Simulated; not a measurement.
Li2H2Pd: several calculations on one system

## 1. Relaxation

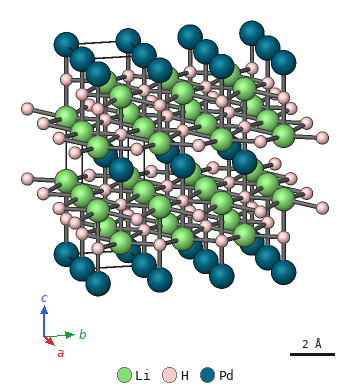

A crystal of Li₂H₂Pd (set up in I4/mmm), before the relaxation. A ball-and-stick model of the conventional cell (2 times the calculation's cell), repeated 2 × 3 × 1 with one cell outlined, seen slightly off an axis. Lengths and directions refer to the drawn axes.

Case: volume × 0.91, shape and atoms relaxed.

Method: DFT PBE+D3(BJ), scalar-relativistic, plane waves, PAW.

Input file:
```yaml
crystal:
  lattice:
    - [-1.455264542, 1.455264542, 4.9195985404]
    - [1.455264542, -1.455264542, 4.9195985404]
    - [1.455264542, 1.455264542, -4.9195985404]
  atoms:
    - { symbol: Li, position: [0.651042263, 0.651042263, 0.0] }
    - { symbol: Li, position: [0.348957737, 0.348957737, 0.0] }
    - { symbol: H, position: [0.8326956485, 0.8326956485, 0.0] }
    - { symbol: H, position: [0.1673043515, 0.1673043515, 0.0] }
    - { symbol: Pd, position: [0.0, 0.0, 0.0] }
basis:
  ecutwfc: 420
kpoints:
  mp_grid: { grid: [16, 16, 16] }
hamiltonian:
  xc: pbe
  dispersion: d3bj
scf:
  occupations: { method: gaussian, width: 0.1 }
output:
  forces: true
  stress: true
  eigenvalues: true
relax:
  adjacent_minimum: "off"
  f_tol: 0.01
  max_steps: 30
  cell: { stress_tol: 0.1, fix: [volume] }
```

Run as
```bash
dft run input.yaml --threads 1 --pin off --max-ram 2560MiB --backend cpu --events-out ev --progress --plain --runs-dir out
```

Predict the outcome.

The largest moves relative to the cell, 0.010 Å, are those of Li1 and Li2. Li1 goes along +c. Largest moves by element: Li 0.010 Å, H 0.006 Å. Pd stays in place. The drawn cell changes at constant volume: a = b 2.911 → 2.903 Å (−0.3 %), c 9.839 → 9.892 Å (+0.5 %). Some distances before and after: H3–Pd5 1.646 → 1.661 Å, Li1–H3 1.787 → 1.781 Å, Li1–Pd5 2.539 → 2.544 Å, Li1–H4 2.064 → 2.059 Å. The space group stays I4/mmm (No. 139). The energy falls by 2.8 meV per cell of the calculation in 3 accepted moves (4 points after the start). The largest force component goes from 0.17 to 0.00087 eV/Å. The pressure goes from 7.03 to 6.38 GPa. At 1 point the geometry stayed and the basis and grid were re-selected for the new cell (energy shift of less than 0.05 meV per cell of the calculation at most each time). Cost: 63 s on 1 thread of Intel(R) Xeon(R) Platinum 8259CL CPU @ 2.50GHz (Skylake/Cascade Lake), with other jobs on the host, peak memory 0.62 GiB.

History of the run:

| step | E − E(0), meV/atom | largest force component, eV/Å | pressure, GPa | note |
| --- | --- | --- | --- | --- |
| 0 | 0.00 | 0.1662 | 7.03 |  |
| 1 | -0.52 | 0.0200 | 6.51 |  |
| 2 | -0.55 | 0.0068 | 6.39 |  |
| 3 | -0.56 | 0.0008 | 6.38 |  |
| 4 | -0.56 | 0.0009 | 6.38 | same geometry, new basis |

## 2. Relaxation

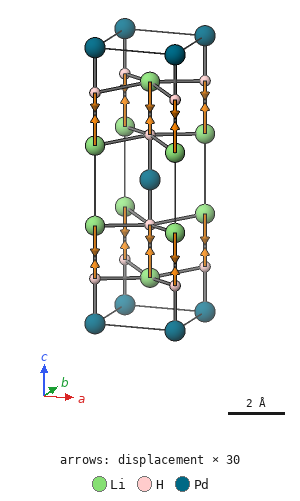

This is a relaxation of a crystal of Li₂H₂Pd (set up in I4/mmm). The starting structure is drawn; orange arrows show the displacements (the part carried along by the change of the cell is left out), magnified 30 times.

A ball-and-stick model of the conventional cell (2 times the calculation's cell), seen slightly off an axis. Lengths and directions refer to the drawn axes.

All numbers below come from DFT PBE+D3(BJ), scalar-relativistic, plane waves, PAW. Settings: plane-wave cutoff 420 eV; k-point mesh 16 × 16 × 16; occupations gaussian; smearing width 0.1 eV; no spin polarisation; cell and atoms relaxed; force threshold 0.005 eV/Å; at most 80 steps.

> Atoms of which element are displaced furthest, and by how much?

Lithium: up to 0.040 Å, against 0.025 Å for hydrogen.

> Describe the change and its energy.

The largest moves relative to the cell, 0.040 Å, are those of Li atoms. By element the largest moves are Li 0.040 Å, H 0.025 Å. Pd stays in place. The drawn cell changes as follows: a = b 3.079 → 3.014 Å (−2.1 %), c 10.238 → 10.082 Å (−1.5 %); the volume changes by −5.6 %. Some distances before and after: H–Li 1.960 → 1.866 Å, H–Li 2.185 → 2.138 Å, Li–Pd 2.636 → 2.608 Å. The space group stays I4/mmm (No. 139). Over 4 accepted moves (5 points after the start) the energy falls by 5.6 meV per atom. Largest force component: 0.09 eV/Å at the start, 0.003 eV/Å at the end. Pressure: −2.40 GPa at the start and −0.02 GPa at the end. The SCF was repeated once at an unchanged geometry on a basis and grid sized afresh for the cell, which shifted the energy by 0.3 meV per atom at most.

## 3. A change

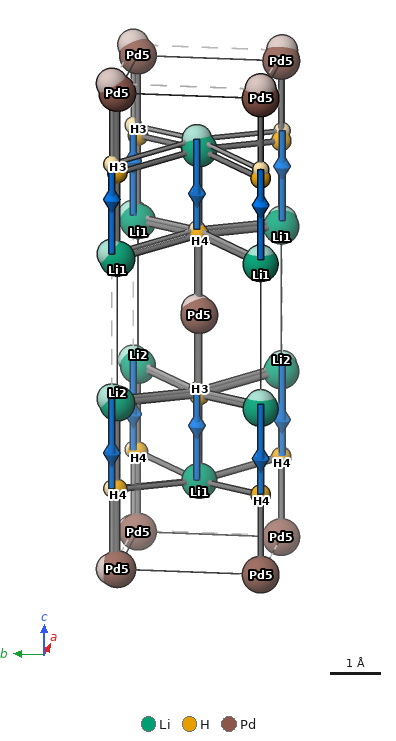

A crystal of Li2H2Pd (set up in I4/mmm), drawn pale, and a changed version of it, drawn solid. The blue arrows show how the atoms are displaced (without the part that the change of the cell carries along), magnified 50 times. Style: ball-and-stick. Shown: the conventional cell (2 times the calculation's cell), from a free direction. Lengths and directions refer to the drawn axes.

Theory: DFT PBE+D3(BJ), scalar-relativistic, plane waves, PAW. (plane-wave cutoff 420 eV; k-point mesh 16 × 16 × 16; occupations gaussian; smearing width 0.1 eV; no spin polarisation)

What was done to the structure, and with what result?

The volume is changed by −9.0 %. The cell's shape and the atoms are relaxed at that volume. The energy rises by 15.1 meV per atom. Pressure: 0.0 GPa before, 6.4 GPa after. The drawn cell changes as follows: a = b 3.014 → 2.903 Å (−3.7 %), c 10.082 → 9.892 Å (−1.9 %); the volume changes by −9.0 %. The largest moves relative to the cell, 0.029 Å, are those of Li1 and Li2. Li2 goes along −c. Largest moves by element: Li 0.029 Å, H 0.021 Å. Pd stays in place. Near-neighbour distances before and after: H–Li 1.866 → 1.781 Å, H–Li 2.138 → 2.059 Å, H–Pd 1.672 → 1.661 Å. The space group stays I4/mmm (No. 139).
